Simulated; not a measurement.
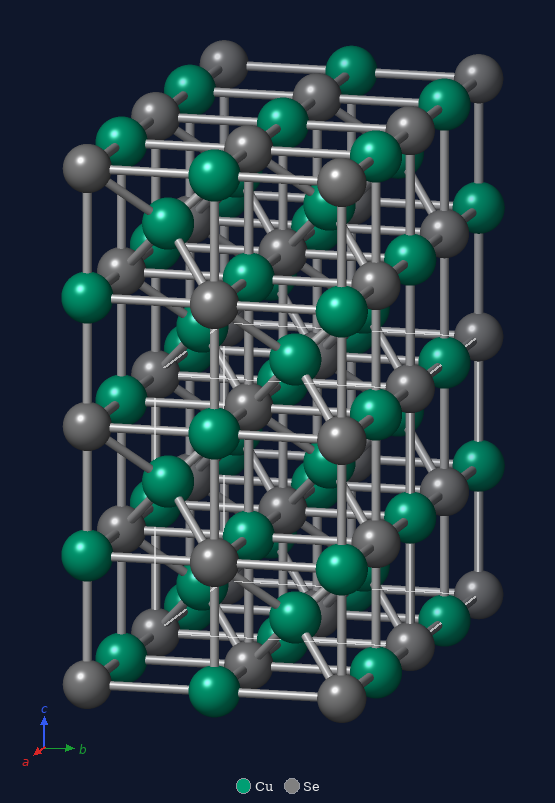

View slightly off an axis, drawn as a ball-and-stick model. A block of 2×1×2 cells is shown, with one conventional unit cell in solid outline. Cell: a = 5.691 Å, b = 5.691 Å, c = 5.691 Å, α = 90.00°, β = 90.00°, γ = 90.00°.

Describe the arrangement of the atoms.

The solid is Cu$_{2}$Se. The structure has F-43m (No. 216) symmetry and a face-centred cubic lattice. Atoms per cell: 12 (8 Cu, 4 Se). The coordination shell of Se holds ten Cu at about 2.5 to 2.8 Å. Some metal-metal contacts may not be counted. The bonds build a three-dimensional framework.

The initial geometry was a structure as deposited in the Crystallography Open Database. Earlier steps of the study may have refined or changed the cell and positions. An electronic-structure calculation with the program was run on it.

A run of the PBEsol single point behind this (6 atoms in its input) took 55 s of wall time on one thread (processor not recorded). The program was a development build.
